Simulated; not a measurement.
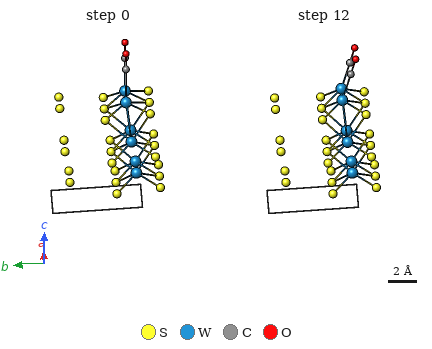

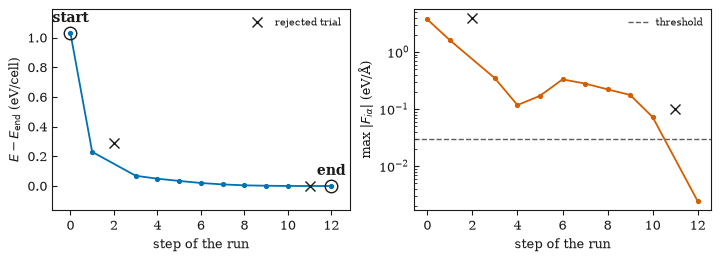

First and last geometry of a constrained relaxation of a slab of composition W3CS6O (cut from the R3m phase), with the history of the run. The picture is a ball-and-stick view of the 2 × 1 repeat of the cell, outlined in the plane, without the vacuum, seen from a free direction.

Case: CO put at a top W site. The slab is the (1 0 1) face of WS2 with CO on it. 5 atoms are held fixed.

Method: DFT PBEsol, scalar-relativistic, plane waves, PAW.

The input:
```yaml
crystal:
  lattice:
    - [3.1476068056, 0.0, 0.0]
    - [-1.5738034028, 6.4349390149, 0.0]
    - [0.0, 0.0, 26.6679716457]
  atoms:
    - { symbol: S, position: [0.1414535898, 0.2829071797, 0.3187344022] }
    - { symbol: S, position: [0.9004252595, 0.800850519, 0.335325353] }
    - { symbol: W, position: [0.5308948236, 0.0617896472, 0.3607616212] }
    - { symbol: S, position: [0.6713612263, 0.3427224527, 0.4199267807] }
    - { symbol: S, position: [0.430332896, 0.860665792, 0.4365177314] }
    - { symbol: W, position: [0.06106481, 0.1222307703, 0.4630446025] }
    - { symbol: S, position: [0.206675794, 0.4135705097, 0.5228100055] }
    - { symbol: S, position: [0.9564383811, 0.9131055175, 0.5402547662] }
    - { symbol: W, position: [0.5890163077, 0.1782317715, 0.5563012264] }
    - { symbol: C, position: [0.5890163077, 0.1782317715, 0.6477967489] }
    - { symbol: O, position: [0.5890163077, 0.1782317715, 0.6909196386] }
basis:
  ecutwfc: 420
kpoints:
  mp_grid: { grid: [9, 4, 1] }
hamiltonian:
  xc: pbesol
scf:
  occupations: { method: gaussian, width: 0.05 }
output:
  forces: true
  eigenvalues: true
  write_density: true
  write_potential: true
  elf: true
  volumetric_format: npy
relax:
  adjacent_minimum: "off"
  f_tol: 0.03
  max_steps: 70
  constraints: [{ sites: [0, 1, 2, 3, 4] }]
efield:
  axis: 3
  dipole_correction: true
  ramp_width: 0.04
```

Launched with:
```bash
dft run input.yaml --threads 2 --pin off --max-ram 5120MiB --backend cpu --events-out ev --progress --plain --runs-dir out
```

Q: Read the history and describe the run.

A: It converged. O11 moves most: 1.06 Å at 68° to the normal (−c side). By element the largest moves are O 1.06 Å, C 0.73 Å, W 0.17 Å, S 0.10 Å. The cell doesn't change. Some distances before and after: W9–C10 2.440 → 2.005 Å, W6–W9 2.965 → 3.128 Å, W6–S8 2.460 → 2.419 Å, S8–W9 2.360 → 2.384 Å. Among the angles between lasting bonds that change: W6–S8–W9 75.9° → 81.3°. Over 10 accepted moves (12 points after the start) the energy falls by 1.030 eV per cell of the calculation. Largest force component left free by the constraints: 3.7 eV/Å at the start, 0.0024 eV/Å at the end. The line search rejected the trial steps at points 2, 11 of the run, counted from 0.

Limits of the set-up: the periodic images lie only 3.1 Å apart, so the values are limited by the cell's size.

Cost: the PBEsol relaxation behind this (11 atoms in its input) took 8.7 min on 2 threads of Arm Neoverse V2, with a peak memory of 0.97 GiB. The host was shared, and the program was a development build.
